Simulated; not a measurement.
Start from this file.

```
CELL_PARAMETERS angstrom
5.90400 0.00000 0.00000
0.00000 5.86067 0.00000
0.00000 0.00000 25.25616
ATOMIC_POSITIONS crystal
As 0.23029 0.75000 0.29696
As 0.76971 0.25000 0.29696
In 0.50000 0.50000 0.35497
Ga 0.00000 0.00000 0.35497
As 0.23029 0.25000 0.41298
As 0.76971 0.75000 0.41298
In 0.50000 0.00000 0.47099
Ga 0.00000 0.50000 0.47099
As 0.23029 0.75000 0.52901
As 0.76971 0.25000 0.52901
In 0.50000 0.50000 0.58702
Ga 0.00000 0.00000 0.58702
As 0.23029 0.25000 0.64503
As 0.76971 0.75000 0.64503
In 0.50000 0.00000 0.70304
Ga 0.00000 0.50000 0.70304
```

**Characterise the structure given above.**

Its composition is InGaAs₂. The cell has 16 atoms, namely 4 In, 4 Ga, 8 As. The bonds build InGaAs2 layers parallel to (001).

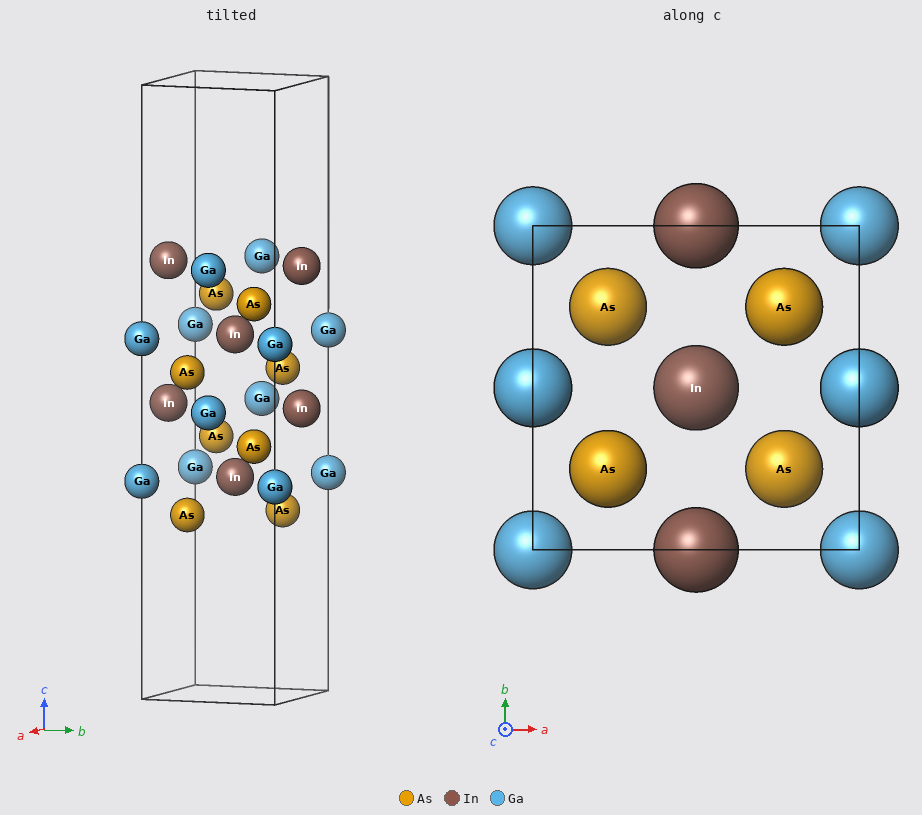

The image is a spheres-only drawing of a crystal, viewed slightly off an axis and along the c axis. The parallelepiped is the simulation cell.

It goes back to a structure listed in the Materials Project, from which, or from its relaxed cell, a slab was cut. Earlier steps of the study may have refined or changed the cell and positions. A calculation with the program used it as input.

The PBEsol single point behind this (16 atoms in its input) took 3.6 min of wall time on 2 threads of Intel Xeon at 2.7 GHz, with a peak memory of 2.4 GiB. Launch command: `dft run input.yaml --threads 2 --pin off --max-ram 5120MiB --backend cpu --events-out ev --progress --plain --runs-dir out`. The host was shared, and the program was a development build.
